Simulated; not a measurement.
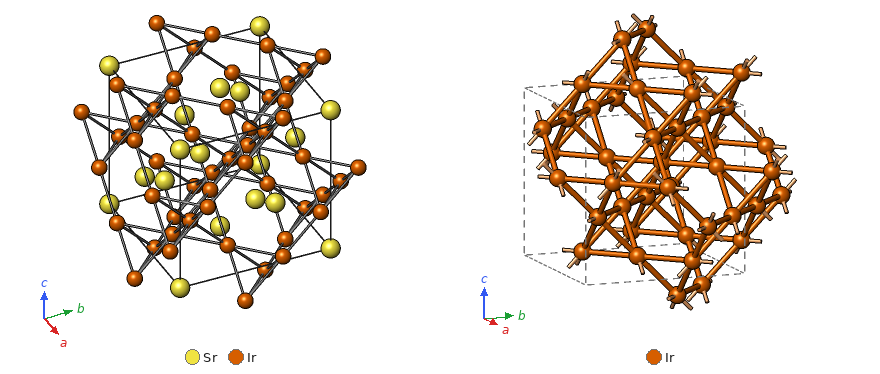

Left: the structure. Right: its underlying net. Nodes are coloured by element. Edges to nodes outside the piece are drawn as stubs.

System SrIr₂ (space group Fd-3m, No. 227); source of the atomic positions: coordinates from a relaxation with DFT, PAW plane waves, pbe.

Bonds are taken as Ir–Ir below 3.1 Å; Sr is left out of the net, as the electropositive filling of the structure; no other contact counts. Atoms with one bond or none are removed and atoms with two bonds are replaced by edges, until no such atom is left.

The result is a uninodal 6-connected, three-periodic net: Ir is a 6-connected node. It is the crs net, known from the B net of the cubic Laves phase and of pyrochlore. It is a single net, without interpenetration.

| node | links | point symbol | coordination sequence |
| --- | --- | --- | --- |
| Ir | 6 | 3⁶·6⁶·7³ | 6 18 48 78 126 182 240 330 390 522 |

The run behind this (6 atoms in its input) took 7.1 min of wall time on 2 threads of Arm Neoverse V1. Command: `dft run input.yaml --threads 2 --pin off --max-ram 3584MiB --backend cpu --events-out ev --progress --plain --runs-dir out`. The host was shared, and the program was a development build.
